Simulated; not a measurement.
**A Fermi-surface study of LiMg in space group Pm-3m**

```
Li Mg
1.0
     3.41533    0.00000    0.00000
     0.00000    3.41533    0.00000
     0.00000    0.00000    3.41533
Li Mg
1 1
Direct
  0.00000 0.00000 0.00000
  0.50000 0.50000 0.50000
```

Method: DFT PBE, scalar-relativistic, plane waves, PAW; levels and slopes on a dense k mesh at the converged density. No spin polarisation. k mesh for the levels: 34×34×34. The geometry was not relaxed. The cell comes from a database of computed structures, not from a measurement.

## 1. The sheets

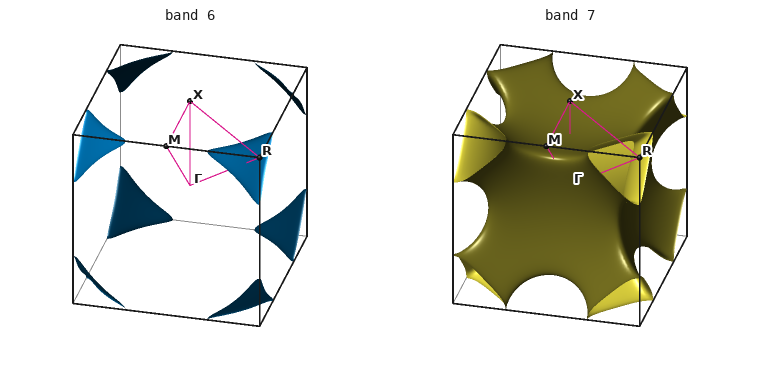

Fermi surface of this crystal. Each panel holds one band. The brighter face of a sheet looks towards empty states.

Summarise the topology of this Fermi surface.

Answer. Two bands cross the Fermi level; this is a three-dimensional metal.

Band 6: one hole pocket centred at R (3.0 % of the zone).
Band 7: an open network that joins neighbouring zones in all directions (the band is filled at M and X and empty at Γ and R).
A pocket cut by a face of the zone is counted once with the part on the opposite face.

How large are the density of states and the plasma frequency?

Answer. The density of states at the Fermi level is 0.82 states/eV per primitive cell. The intraband plasma frequency is 6.9 eV in all directions.

## 2. Speeds

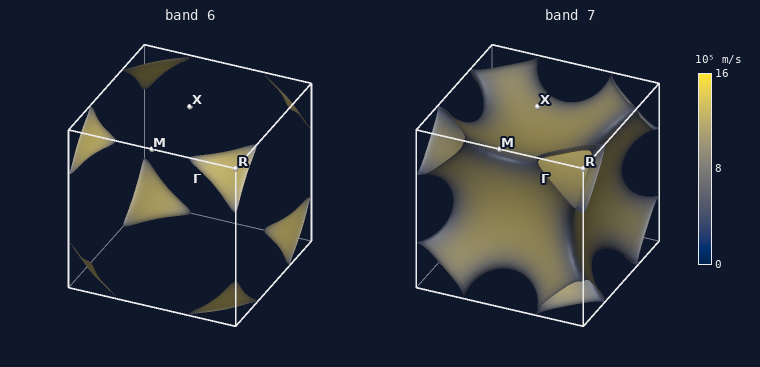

Fermi surface of this crystal, coloured by the Fermi speed.

Give the range and mean of the Fermi speed for each band.

Answer. Band 6: 7.5 to 13 × 10⁵ m/s over most of the sheet, 11 × 10⁵ m/s on average over states. Band 7: 5.2 to 12 × 10⁵ m/s over most of the sheet, 9.0 × 10⁵ m/s on average over states.

Which of these bands adds most to the density of states at the Fermi level?

Answer. Band 7, with 0.74 of 0.82 states/eV per cell.

## 3. Cuts and bands

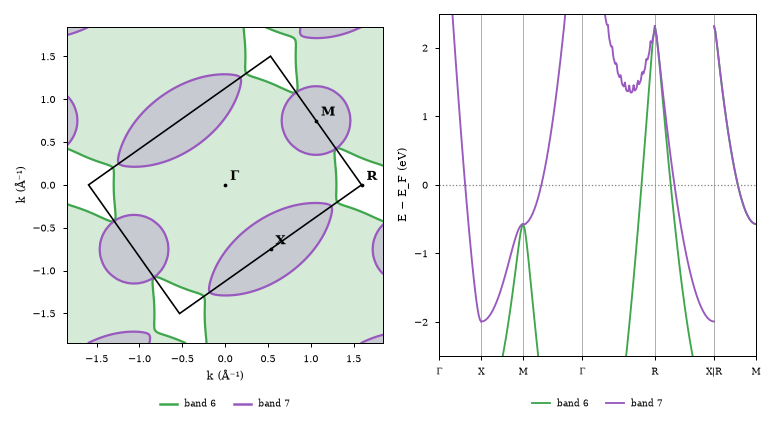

This crystal: cut through the Fermi surface in the plane through Γ, R and M, filled states shaded, and the bands that cross the Fermi level.

For each band, read its level at the labelled points (eV from the Fermi level).

Answer.
```json
{"band": "band 6", "Γ": "below", "R": "+2.31", "M": "−0.57", "X": "below"}
{"band": "band 7", "Γ": "above", "R": "+2.31", "M": "−0.57", "X": "−1.99"}
```

Negative values are filled states; "above" and "below" lie outside the plotted window.

## 4. Weight on the atoms

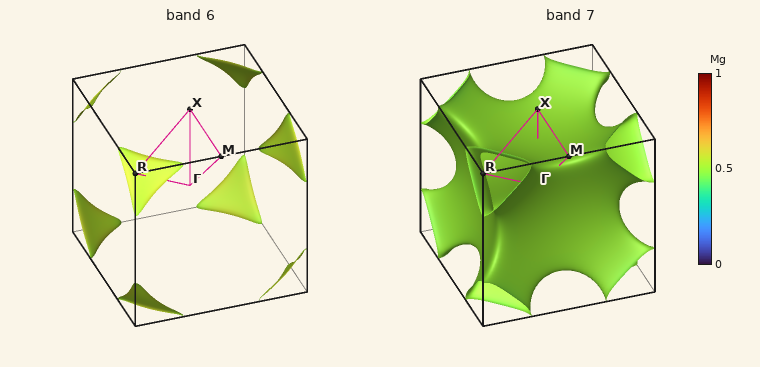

Fermi surface of this crystal, coloured by the weight of the states on Mg (Voronoi cells).

How much Mg character do the sheets have, and what else?

Answer. Band 6: Mg (55 %) and Li (45 %). Band 7: Li (50 %) and Mg (50 %).

Necks and pockets thinner than about two mesh steps aren't resolved, so separate pockets may in truth be joined.

The run (self-consistency and the dense mesh) took 36 s on 1 thread of Arm Neoverse N1, on a shared host, peak memory 0.53 GiB.
